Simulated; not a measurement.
**Run report: TaN, single-point calculation (part 2 of 2)**

TaN (P-62m, 6 atoms in the cell); DFT LDA+U, scalar-relativistic, plane waves, PAW, Ueff = 3 eV on Ta atom 1 d; Ueff = 3 eV on Ta atom 2 d; Ueff = 3 eV on Ta atom 3 d, spin-polarised; cutoff 420 eV, 4×4×6 k-mesh, Gaussian smearing of 0.05 eV, collinear spins. The structure derives from an entry of the Crystallography Open Database. It belongs to a series of runs on one base structure; here: from atoms, default search.

Geometry of the input (Å; fractional positions):
```
5.1960  0.0000  0.0000
-2.5980  4.4999  0.0000
0.0000  0.0000  2.9110
Ta 0.3333  0.6667  0.5000
Ta 0.6667  0.3333  0.5000
Ta 0.0000  0.0000  0.0000
N  0.3928  0.0000  0.0000
N  0.6071  0.6071  0.0000
N  -0.0000  0.3928  0.0000
```

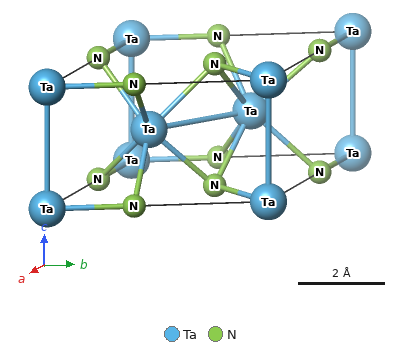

**Figure 1.** The input geometry (ball-and-stick view of the cell of the calculation, seen slightly off an axis).

**Log, continued**
```
SCF iter   1: F=—  HF=-30165.337623 eV  |F-HF|=—  |Δ(HF+E_count)|=         —  Δρ=8.63e-2 (↑8.63e-2 ↓8.31e-2)  dr2=4.56e0  dr2_m=3.62e0  M=0.585 μB ∫|m|=1.367 μB  β_m=0.30  ethr=3.10e-3  ⟨swp⟩=5.9  Hψ=4686  notcnv=0
preconditioner: auto → Resta (q_TF=auto, 2.625 Å⁻¹)  ε∞=6.3  [insulator: Δε(μ)=0.068 eV  Ē_g=10.754 eV  σ=0.050 eV  W_gap=0.65  n_scr=26 (ndim 8)  ℏωp=24.7 eV  f_vac=0.000  D(μ)=1.25/eV (n_scr^D=6)  ε∞_Penn≈6.3]
spin=Collinear: Resta preconditioning applied to the charge; magnetization (m = ρ↑ − ρ↓) channel mixes plain (no charge-response kernel on spin).
SCF iter   2: F=—  HF=-30165.851960 eV  |F-HF|=—  |Δ(HF+E_count)|=   5.14e-1  Δρ=5.96e-2 (↑5.96e-2 ↓5.86e-2)  dr2=1.13e0  dr2_m=1.90e0  M=0.391 μB ∫|m|=1.083 μB  β_m=0.30  ethr=3.10e-3  ⟨swp⟩=2.2  Hψ=1894  notcnv=0  defer=80
SCF iter   3: F=—  HF=-30166.414464 eV  |F-HF|=—  |Δ(HF+E_count)|=   5.63e-1  Δρ=4.22e-2 (↑3.97e-2 ↓4.22e-2)  dr2=1.69e-1  dr2_m=9.63e-1  M=0.375 μB ∫|m|=0.943 μB  β_m=0.30  ethr=2.09e-3  ⟨swp⟩=2.1  Hψ=1719  notcnv=0  defer=83
SCF iter   4: F=—  HF=-30166.805062 eV  |F-HF|=—  |Δ(HF+E_count)|=   3.91e-1  Δρ=2.89e-2 (↑2.87e-2 ↓2.89e-2)  dr2=1.51e-2  dr2_m=5.12e-1  M=0.304 μB ∫|m|=0.761 μB  β_m=0.30  ethr=3.13e-4  ⟨swp⟩=2.8  Hψ=1990  notcnv=0  defer=87
SCF iter   5: F=—  HF=-30167.028288 eV  |F-HF|=—  |Δ(HF+E_count)|=   2.23e-1  Δρ=2.10e-2 (↑2.07e-2 ↓2.10e-2)  dr2=4.56e-3  dr2_m=2.70e-1  M=0.273 μB ∫|m|=0.640 μB  β_m=0.30  ethr=2.80e-5  ⟨swp⟩=2.0  Hψ=1585  notcnv=0  defer=87
SCF iter   6: F=—  HF=-30167.153530 eV  |F-HF|=—  |Δ(HF+E_count)|=   1.25e-1  Δρ=1.58e-2 (↑1.58e-2 ↓1.57e-2)  dr2=5.34e-4  dr2_m=1.55e-1  M=0.165 μB ∫|m|=0.487 μB  β_m=0.30  ethr=8.44e-6  ⟨swp⟩=2.1  Hψ=1544  notcnv=0  defer=87
SCF iter   7: F=—  HF=-30167.228889 eV  |F-HF|=—  |Δ(HF+E_count)|=   7.54e-2  Δρ=1.18e-2 (↑1.17e-2 ↓1.18e-2)  dr2=2.11e-4  dr2_m=8.59e-2  M=0.126 μB ∫|m|=0.394 μB  β_m=0.30  ethr=9.88e-7  ⟨swp⟩=3.0  Hψ=1993  notcnv=0  defer=87
Mixer restart at iter 7: flushing history
spin-set hold released at iteration 7 (site moments contracting): the magnetisation degrees of freedom join the quasi-Newton model from the next iteration; the mixer history was flushed
SCF iter   8: F=—  HF=-30167.271720 eV  |F-HF|=—  |Δ(HF+E_count)|=   4.28e-2  Δρ=8.72e-3 (↑8.57e-3 ↓8.72e-3)  dr2=2.95e-4  dr2_m=4.66e-2  M=0.125 μB ∫|m|=0.338 μB  β_m=0.65  ethr=3.92e-7  ⟨swp⟩=3.3  Hψ=2327  notcnv=0  defer=87
SCF iter   9: F=—  HF=-30167.325769 eV  |F-HF|=—  |Δ(HF+E_count)|=   5.40e-2  Δρ=1.47e-3 (↑1.47e-3 ↓1.28e-3)  dr2=8.27e-5  dr2_m=1.15e-3  M=0.088 μB ∫|m|=0.129 μB  β_m=0.82  ethr=3.92e-7  ⟨swp⟩=3.8  Hψ=2600  notcnv=0  defer=87
SCF iter  10: F=—  HF=-30167.327065 eV  |F-HF|=—  |Δ(HF+E_count)|=   1.30e-3  Δρ=4.62e-4 (↑2.40e-4 ↓4.62e-4)  dr2=1.26e-4  dr2_m=6.08e-5  M=0.056 μB ∫|m|=0.064 μB  β_m=0.84  ethr=1.53e-7  ⟨swp⟩=2.8  Hψ=2253  notcnv=0  defer=87
SCF iter  11: F=—  HF=-30167.327174 eV  |F-HF|=—  |Δ(HF+E_count)|=   1.08e-4  Δρ=1.81e-4 (↑1.81e-4 ↓1.53e-4)  dr2=2.65e-5  dr2_m=1.18e-5  M=0.042 μB ∫|m|=0.043 μB  β_m=0.88  ethr=1.53e-7  ⟨swp⟩=2.8  Hψ=1818  notcnv=0  defer=87
SCF iter  12: F=—  HF=-30167.327210 eV  |F-HF|=—  |Δ(HF+E_count)|=   3.57e-5  Δρ=1.15e-4 (↑1.08e-4 ↓1.15e-4)  dr2=1.86e-6  dr2_m=7.45e-6  M=0.033 μB ∫|m|=0.034 μB  β_m=0.94  ethr=4.90e-8  ⟨swp⟩=2.0  Hψ=1541  notcnv=0  defer=87
SCF iter  13: F=—  HF=-30167.327251 eV  |F-HF|=—  |Δ(HF+E_count)|=   4.18e-5  Δρ=8.41e-5 (↑8.41e-5 ↓7.20e-5)  dr2=5.69e-6  dr2_m=3.03e-6  M=0.021 μB ∫|m|=0.022 μB  β_m=0.97  ethr=3.44e-9  ⟨swp⟩=2.7  Hψ=2018  notcnv=0  defer=87
SCF iter  14: F=—  HF=-30167.327274 eV  |F-HF|=—  |Δ(HF+E_count)|=   2.26e-5  Δρ=2.59e-5 (↑2.19e-5 ↓2.59e-5)  dr2=4.59e-8  dr2_m=3.45e-7  M=0.007 μB ∫|m|=0.007 μB  β_m=0.99  ethr=1.85e-10  ⟨swp⟩=13.1  Hψ=8766  notcnv=0
iter 15 did not close the SCF: its close was put off for a magnetic moment that had not settled (scf_convergence_deferred on its scf_iter line)
SCF iter  15: F=-30167.327277 eV  HF=-30167.327277 eV  |F-HF|=1.02e-10  |Δ(HF+E_count)|=   2.58e-6  Δρ=2.08e-6 (↑1.52e-6 ↓2.08e-6)  dr2=3.47e-9  dr2_m=1.11e-9  M=0.000 μB ∫|m|=0.000 μB  β_m=0.99  ethr=8.50e-11  ⟨swp⟩=10.0  Hψ=7837  notcnv=0
iter 16 did not close the SCF: its close was put off for a magnetic moment that had not settled (scf_convergence_deferred on its scf_iter line)
SCF iter  16: F=-30167.327277 eV  HF=-30167.327277 eV  |F-HF|=2.26e-10  |Δ(HF+E_count)|=   3.84e-9  Δρ=5.93e-7 (↑5.57e-7 ↓5.93e-7)  dr2=1.29e-10  dr2_m=1.88e-10  M=0.000 μB ∫|m|=0.000 μB  β_m=1.00  ethr=6.42e-12  ⟨swp⟩=4.9  Hψ=5684  notcnv=0
SCF iter  17: F=-30167.327277 eV  HF=-30167.327277 eV  |F-HF|=1.09e-11  |Δ(HF+E_count)|=   1.12e-9  Δρ=1.51e-7 (↑1.51e-7 ↓6.39e-8)  dr2=3.24e-11  dr2_m=5.90e-12  M=0.000 μB ∫|m|=0.000 μB  ethr=1.00e-12  ⟨swp⟩=4.8  Hψ=5414  notcnv=0
SCF 1 converged in 17 iterations: F = -30167.327277 eV  dr2 = 3.24e-11
  greatest PAW one-centre occupation: 1.000 electrons in one spin orbital (limit 2), on the Ta atom at site 1 (counted from 0), in its partial waves of l = 0
Bands: 38, of which v1, the nominal top of the filled ones, is band 27 counted from 1 (26 counted from 0)
Symmetry: 1 space group operations
k-points: 52 of 96 (time reversal used)
Starting moments: Σ|m| = 9 μB on 3 of 6 sites
SCF iter   1: F=—  HF=-30162.319783 eV  |F-HF|=—  |Δ(HF+E_count)|=         —  Δρ=7.62e-2 (↑7.62e-2 ↓7.30e-2)  dr2=4.69e0  dr2_m=2.61e0  M=1.830 μB ∫|m|=2.916 μB  β_m=0.30  ethr=3.10e-3  ⟨swp⟩=5.9  Hψ=16233  notcnv=0
preconditioner: auto → Kerker (q_TF=auto, 2.625 Å⁻¹)  [metal: Δε(μ)=0.043 eV  Ē_g=11.256 eV  σ=0.050 eV  W_gap=0.45  n_scr=26 (ndim 8)  ℏωp=24.7 eV  f_vac=0.000  D(μ)=5.17/eV (n_scr^D=68)]
spin=Collinear: Kerker preconditioning applied to the charge; magnetization (m = ρ↑ − ρ↓) channel mixes plain (no charge-response kernel on spin).
SCF iter   2: F=—  HF=-30163.908022 eV  |F-HF|=—  |Δ(HF+E_count)|=    1.59e0  Δρ=5.85e-2 (↑5.85e-2 ↓5.34e-2)  dr2=1.39e0  dr2_m=1.65e0  M=1.109 μB ∫|m|=2.150 μB  β_m=0.65  ethr=3.10e-3  ⟨swp⟩=2.0  Hψ=5944  notcnv=0  defer=348
preconditioner: auto → Resta (q_TF=auto, 2.625 Å⁻¹)  ε∞=6.1  [insulator: Δε(μ)=0.056 eV  Ē_g=10.942 eV  σ=0.050 eV  W_gap=0.52  n_scr=26 (ndim 8)  ℏωp=24.7 eV  f_vac=0.000  D(μ)=2.65/eV (n_scr^D=26)  ε∞_Penn≈6.1]
spin=Collinear: Resta preconditioning applied to the charge; magnetization (m = ρ↑ − ρ↓) channel mixes plain (no charge-response kernel on spin).
SCF iter   3: F=—  HF=-30167.225251 eV  |F-HF|=—  |Δ(HF+E_count)|=    3.32e0  Δρ=1.78e-2 (↑1.78e-2 ↓9.23e-3)  dr2=2.37e-1  dr2_m=8.50e-2  M=0.150 μB ∫|m|=0.575 μB  β_m=0.66  ethr=2.57e-3  ⟨swp⟩=2.2  Hψ=5729  notcnv=0  defer=351
SCF iter   4: F=—  HF=-30167.310615 eV  |F-HF|=—  |Δ(HF+E_count)|=         —  Δρ=6.62e-3 (↑6.47e-3 ↓6.62e-3)  dr2=3.26e-3  dr2_m=2.59e-2  M=0.042 μB ∫|m|=0.189 μB  β_m=0.66  ethr=4.39e-4  ⟨swp⟩=2.3  Hψ=6188  notcnv=0  defer=363
Mixer restart at iter 4: flushing history
SCF iter   5: F=—  HF=-30167.323156 eV  |F-HF|=—  |Δ(HF+E_count)|=   1.25e-2  Δρ=3.43e-3 (↑3.43e-3 ↓3.00e-3)  dr2=8.43e-4  dr2_m=6.25e-3  M=0.052 μB ∫|m|=0.129 μB  β_m=0.83  ethr=6.04e-6  ⟨swp⟩=2.1  Hψ=5847  notcnv=0  defer=363
SCF iter   6: F=—  HF=-30167.327243 eV  |F-HF|=—  |Δ(HF+E_count)|=   4.09e-3  Δρ=7.97e-4 (↑3.13e-4 ↓7.97e-4)  dr2=6.90e-4  dr2_m=6.28e-5  M=0.048 μB ∫|m|=0.057 μB  β_m=0.75  ethr=1.56e-6  ⟨swp⟩=2.8  Hψ=6046  notcnv=0  defer=363
an SCF from ferromagnetic starting moments (3.00, 3.00, 3.00, 0.00, 0.00, 0.00 Bohr magnetons, atom by atom) was given up at its iteration 6, 0.03 meV above the state that the run had reached, since its moments had collapsed: that state stands; the SCF set out from the atoms and, under a Hubbard term, can stand on another filling of the shells than the run's state, so that by this SCF it is not known whether that order lies lower
WARN: the starting moments were not kept: the SCF closed with an absolute magnetisation of 9.6e-6 μB, where they sum to 6 μB in size (3 sites). That is at most 0.1 of that sum. Measured as dr2_m measures the in/out step, that magnetisation stands 7.0e-12 eV from none, at or under the dr2_threshold of 1.0e-7 eV: it is no larger than a step whose dr2_m would equal this threshold. The system may hold no moment; this SCF shows only that its start led to no more than that. To try another start: raise the starting moments (crystal.atoms[].spin, magnetization.per_species, magnetization.initial_magnetization, or on a non-collinear deck that types none of these the spinor_matrix: blocks that start its atoms; where the total moment is fixed, keep their sum and leave initial_magnetization as it is; typed ones take the place of any that the run laid by itself, positive ones on a crystal's lanthanoids without a Hubbard term where scf.initial_density.shell_occupations: [] is typed) or, if the notice of its spin-set hold's release reads "site moments contracting" or "site moments show no strong build", lengthen the hold (scf.mixing.spin_hold: { on: { confirm: 4 } }). Each may lead to a state that holds a moment. A second SCF, from the converged charge density, with the starting moments and any scf.initial_density.shell_occupations laid on it anew, would have followed, and was not run: the deck does not ask for one (magnetization.retry_lost_moments is false, the default). To let it run, set magnetization.retry_lost_moments: true and run the deck again, where that key's refused combinations let it; where memory then withholds it, that run's warning says so.
SCF converged after 17 iterations
Magnetization: 0.0000 μB (27.0000 up, 27.0000 down)
Absolute magnetization: 0.0000 μB (∫|ρ↑−ρ↓|, with the PAW one-centre terms)
Spin contamination: 0.0000 ħ² per cell (⟨S²⟩ above its minimum at these occupations)
Per-site moments (μB) at R_I (Å): [(1.7083387241617622e-6, 0.892213750721576), (1.7083387241282407e-6, 0.892213750721576), (5.711679929299333e-7, 0.8420150719977306), (-8.102679635450403e-8, 0.8420150719977306), (-8.10267963802427e-8, 0.8420150719977306), (-8.102679650636957e-8, 0.8420150719977306)]
Free energy (F): -30167.327277 eV
Harris-Foulkes:  -30167.327277 eV  (|F-HF|=1.09e-11)
Internal energy: -30167.323228 eV  (E = F + TS)
E sigma→0 (E₀):  -30167.325253 eV
Entropy (-TS):   -0.004048 eV (-0.675 meV/atom)
Fermi energy:    19.635669 eV
--- Per-component energies (eV) ---
  E_band       = -231.477568
  E_kinetic    = 1496.948533
  E_local      = -2050.211887  (includes V_loc(G=0)·N_el)
  E_nonlocal   = 200.916626
  E_hartree    = 688.618602
  E_xc         = -832.036517
  E_vxc        = -844.246096  (∫ρ·V_xc dr)
  E_hubbard    = 10.351122  (on-site DFT+U / exact-exchange correction)
  E_vhub       = 4.012469  (the Hubbard potential's part of the band-sum identity)
  E_paw        = -24802.021659  (= ΣΔE_a)
  E_vpaw       = -416.135309  (= ΣTr[D̂ρ^β])
  E_aug_tail   = 0.000828  (compensation charges beyond the density's cutoff)
  E_ewald      = -4880.905716
  E_core_change = 1.016840  (= ΣΔE_core)
  E_smearing   = -0.004048  (= −TS)
  E_closure    = 0.000000  (closes the sum)
  Σ components = -30167.327277   (vs F -30167.327277, Δ=0.00e0)
--- Forces (eV/Å), atoms counted from 1 ---
  atom   1  Ta    -0.00000000     0.00000000     0.00000000
  atom   2  Ta     0.00000000     0.00000000    -0.00000000
  atom   3  Ta    -0.00000000    -0.00000000    -0.00000000
  atom   4  N     -0.05154909    -0.00000000    -0.00000000
  atom   5  N      0.02577455     0.04464283     0.00000000
  atom   6  N      0.02577455    -0.04464283    -0.00000000
  max |Σ_I F_I| component: 1.53e-16 eV/Å
--- Stress (GPa, compression-positive) ---
       -6.881235      -0.000000      -0.000000
       -0.000000      -6.881235       0.000000
       -0.000000       0.000000      -8.247300
  P = ⅓ Tr σ = -7.3366 GPa (-73.366 kbar)
--- Band table (eV; the first three rows and the last of 32) ---
  k-point 0 ↑: bands = ["-50.0753", "-50.0288", "-49.4732", "-16.8759", "-16.8759", "-16.5359", "-16.5359", "-16.3384", "-16.2303", "-16.1282", "-16.1282", "-15.4697", "1.3419", "4.2093", "4.2093", "10.1124", "12.9884", "12.9926", "12.9926", "13.9023", "13.9023", "14.5677", "14.5677", "15.1647", "16.1871", "17.4931", "18.7264", "18.7264", "20.3598", "20.3598", "21.2392", "21.4893", "21.4893", "21.9877", "22.8988", "22.8988"]
  k-point 1 ↑: bands = ["-50.0642", "-50.0187", "-49.4636", "-16.8406", "-16.8406", "-16.5603", "-16.4956", "-16.4956", "-16.4296", "-16.1267", "-16.1267", "-15.6421", "1.8511", "4.0953", "4.0953", "11.0015", "12.5805", "12.5805", "13.2201", "13.7001", "13.7001", "14.1558", "14.4122", "14.4122", "17.0873", "18.0482", "18.0482", "18.6679", "21.1033", "21.1033", "21.5474", "21.5474", "21.6848", "22.4622", "23.1833", "23.1833"]
  k-point 2 ↑: bands = ["-50.0403", "-49.9978", "-49.4442", "-16.9822", "-16.8117", "-16.7705", "-16.7705", "-16.4073", "-16.4073", "-16.1320", "-16.1320", "-15.9736", "2.9941", "3.8378", "3.8378", "11.4802", "11.9568", "11.9568", "12.9078", "12.9078", "12.9879", "14.6639", "14.6639", "14.7449", "17.3324", "17.3324", "19.6444", "21.2154", "21.2154", "21.2705", "21.8100", "21.8100", "22.8488", "23.0781", "23.0781", "23.5711"]
  k-point 15 ↓: bands = ["-50.0122", "-49.9994", "-49.4312", "-17.1386", "-17.0636", "-16.7885", "-16.6187", "-16.4847", "-16.3186", "-16.1340", "-16.1210", "-16.1070", "3.3747", "3.9064", "4.0276", "10.9721", "11.8243", "11.9231", "12.2228", "12.5883", "13.3247", "13.3267", "15.4403", "15.4751", "16.6211", "17.5439", "18.1465", "21.6406", "21.6919", "21.7850", "22.1204", "22.7920", "23.3126", "23.5842", "24.1114", "25.3395"]
Occupation matrices written to [file]
--- Löwdin populations: 6 sites ---
  site symbol       q [e]    m [muB]
     0     Ta     12.1310     0.0000
     1     Ta     12.1310     0.0000
     2     Ta     12.3661     0.0000
     3      N      5.6955    -0.0000
     4      N      5.6955    -0.0000
     5      N      5.6955    -0.0000
  spilling = 0.005286 (of n_electrons = 54.000000)
--- Occupation matrices: 3 shells (run DFT+U table (all-electron-ortho-atomic); ε = 3.39e-4) ---
  Ta0 d_5D: site group C3h (-6)
  Ta0 d_5D up     Tr n = 1.8361  λ = 0.306 0.306 0.386 0.386 0.453  [2× xz 0.50 E''(1.00) | 2× x2-y2 0.50 E'(1.00) | z2 1.00 A'(1.00)]
  Ta0 d_5D dn     Tr n = 1.8361  λ = 0.306 0.306 0.386 0.386 0.453  [2× xz 0.50 E''(1.00) | 2× x2-y2 0.50 E'(1.00) | z2 1.00 A'(1.00)]
  Ta1 d_5D: site group C3h (-6)
  Ta1 d_5D up     Tr n = 1.8361  λ = 0.306 0.306 0.386 0.386 0.453  [2× xz 0.50 E''(1.00) | 2× x2-y2 0.50 E'(1.00) | z2 1.00 A'(1.00)]
  Ta1 d_5D dn     Tr n = 1.8361  λ = 0.306 0.306 0.386 0.386 0.453  [2× xz 0.50 E''(1.00) | 2× x2-y2 0.50 E'(1.00) | z2 1.00 A'(1.00)]
  Ta2 d_5D: site group D3h (-6m2)
  Ta2 d_5D up     Tr n = 1.8910  λ = 0.340 0.340 0.357 0.357 0.497  [2× x2-y2 0.50 E'(1.00) | 2× xz 0.50 E''(1.00) | z2 1.00 A1'(1.00)]
  Ta2 d_5D dn     Tr n = 1.8910  λ = 0.340 0.340 0.357 0.357 0.497  [2× x2-y2 0.50 E'(1.00) | 2× xz 0.50 E''(1.00) | z2 1.00 A1'(1.00)]
  Tr n, λ and their labels are of the run-group-symmetrised matrices; stabiliser: 24 of 24 elements of G0×{1,Θ} (closed), max defect 2.8e-6 at τ = 7.2e-5
```

**Results in brief**

```json
{"quantity": "outcome", "value": "converged"}
{"quantity": "space group (tolerance 0.01 Å)", "value": "P-62m (189)"}
{"quantity": "electrons treated", "value": "54"}
{"quantity": "free energy", "value": "−30167.3273 eV"}
{"quantity": "Fermi energy", "value": "19.636 eV"}
{"quantity": "gap on the k-point mesh", "value": "none (metallic)"}
{"quantity": "net moment of the cell", "value": "0.00 μB"}
{"quantity": "integrated absolute moment", "value": "0.00 μB"}
{"quantity": "pressure", "value": "−7.34 GPa"}
{"quantity": "largest force (length of the vector)", "value": "0.052 eV/Å"}
{"quantity": "hardware", "value": "4 threads of Arm Neoverse V1, 24 GiB of memory available, shared host"}
{"quantity": "wall time", "value": "10 s (CPU time 38 s)"}
{"quantity": "peak memory", "value": "0.52 GiB"}
```

**Notes**

The program warns: starting moments were lost or changed. Spin–orbit coupling is left out, which matters for Ta. The cell is under a tension of 7.3 GPa at this level, so it is not at its volume of zero pressure.
